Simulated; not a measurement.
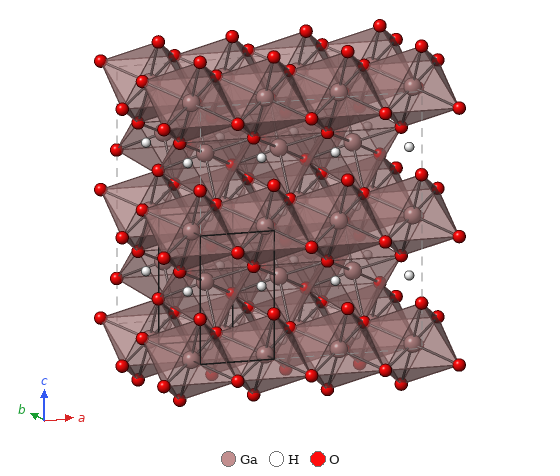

Polyhedra are drawn about Ga (bonds: Ga–O below 2.4 Å); other atoms are plain spheres.

GaHO₂ (space group Pmn2_1, No. 31). Coordinates: the input geometry of an electronic-structure calculation (not necessarily at equilibrium).

Sharing among the drawn polyhedra:

| site | polyhedron | corner-sharing neighbours | edge-sharing | face-sharing | bond (Å) |
| --- | --- | --- | --- | --- | --- |
| Ga | GaO6 octahedron | 8 | 2 | 0 | 1.94–2.11 |

They form a three-dimensional framework of corner- and edge-sharing octahedra.

Time and hardware: the PBEsol single point behind this (16 atoms in its input) took 0.71 s (wall time) on 4 threads (processor not recorded). The program was a development build.
